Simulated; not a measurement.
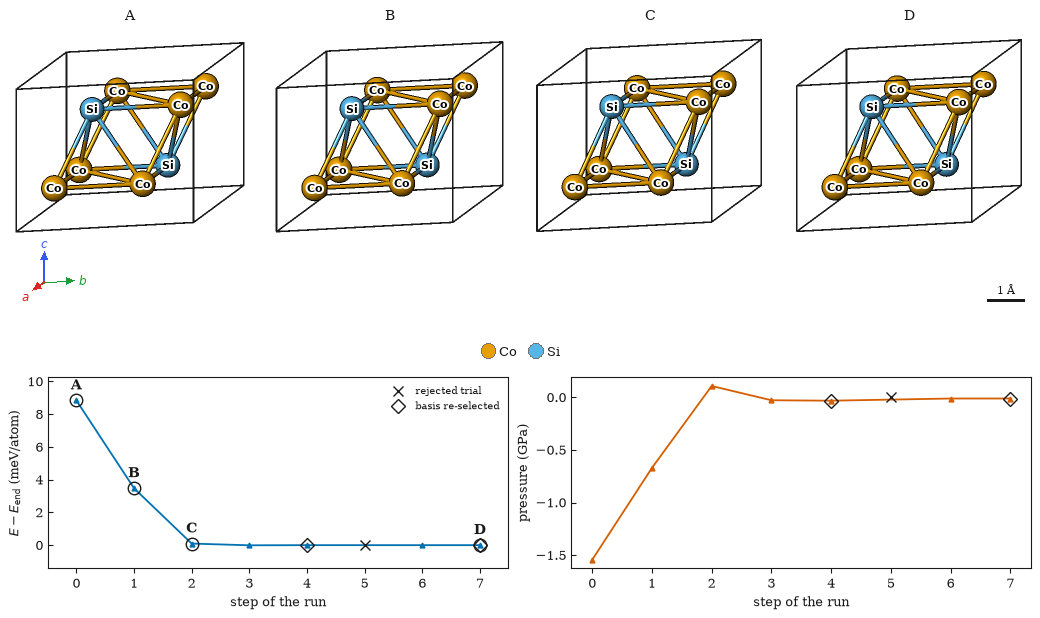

Frames of a relaxation of solid Co3Si (set up in P6_3/mmc), marked on the history of the run. A ball-and-stick model of the cell of the calculation, seen slightly off an axis.

The calculation used DFT r2SCAN, scalar-relativistic, plane waves, PAW.

Input
```yaml
crystal:
  lattice:
    - [4.976470242, 0.0, 0.0]
    - [-2.488235121, 4.3097496507, 0.0]
    - [0.0, 0.0, 3.972794]
  atoms:
    - { symbol: Co, position: [0.167472, 0.334944, 0.75], spin: 1.55 }
    - { symbol: Co, position: [0.665056, 0.832528, 0.75], spin: 1.55 }
    - { symbol: Co, position: [0.167472, 0.832528, 0.75], spin: 1.55 }
    - { symbol: Co, position: [0.832528, 0.665056, 0.25], spin: 1.55 }
    - { symbol: Co, position: [0.334944, 0.167472, 0.25], spin: 1.55 }
    - { symbol: Co, position: [0.832528, 0.167472, 0.25], spin: 1.55 }
    - { symbol: Si, position: [0.66666667, 0.33333333, 0.75] }
    - { symbol: Si, position: [0.33333333, 0.66666667, 0.25] }
basis:
  ecutwfc: 500
kpoints:
  mp_grid: { grid: [12, 12, 10] }
hamiltonian:
  xc: r2scan
scf:
  occupations: { method: gaussian, width: 0.1 }
output:
  forces: true
  stress: true
  eigenvalues: true
  populations: true
  write_density: true
  write_potential: true
  elf: true
  volumetric_format: npy
magnetization:
  spin_polarized: true
relax:
  adjacent_minimum: "off"
  f_tol: 0.005
  max_steps: 80
  cell: { stress_tol: 0.05 }
```

Command:
```bash
dft run input.yaml --threads 2 --pin off --max-ram 5120MiB --backend cpu --events-out ev --progress --plain --runs-dir out
```

What happens along the run?

The largest moves relative to the cell, 0.012 Å, are those of Co1, Co2, Co3, Co4, Co5 and Co6. Co1 goes along [1 2 0]. Si stays in place. Cell: a = b 4.976 → 4.909 Å (−1.4 %), c 3.973 → 4.058 Å (+2.1 %). Volume −0.6 %. Some distances before and after: Co1–Co2 2.476 → 2.422 Å, Co1–Si7 2.488 → 2.455 Å, Co1–Co5 2.456 → 2.486 Å, Co1–Si8 2.447 → 2.464 Å. The space group stays P6_3/mmc (No. 194). Over 4 accepted moves (7 points after the start) the energy falls by 8.8 meV per atom. The largest force component goes from 0.29 to 0.0012 eV/Å. Pressure: −1.54 GPa at the start and −0.01 GPa at the end. The line search rejected the trial step at point 5 of the run, counted from 0. At 2 points the geometry stayed and the basis and grid were re-selected for the new cell (energy shift of less than 0.05 meV per atom at most each time). Cost: 8 min on 2 threads of Intel(R) Xeon(R) 6975P-C (Granite Rapids), with other jobs on the host, peak memory 1.6 GiB. Energy changes below include the shifts from bases selected anew. From step 0 to 1: volume −0.4 %, energy −5.4 meV per atom. From step 1 to 2: volume −0.2 %, energy −3.4 meV per atom. From step 2 to 7: energy −0.1 meV per atom.

```tsv
step	E − E(0), meV/atom	largest force component, eV/Å	pressure, GPa	volume, Å³/atom	note
0	0.00	0.2919	-1.54	10.651	
1	-5.36	0.1718	-0.67	10.607	
2	-8.74	0.0330	0.11	10.583	
3	-8.85	0.0030	-0.03	10.586	
4	-8.84	0.0029	-0.03	10.586	same geometry, new basis
5	-8.84	0.0077	0.00	10.585	rejected
6	-8.84	0.0012	-0.01	10.585	
7	-8.84	0.0012	-0.01	10.585	same geometry, new basis
```
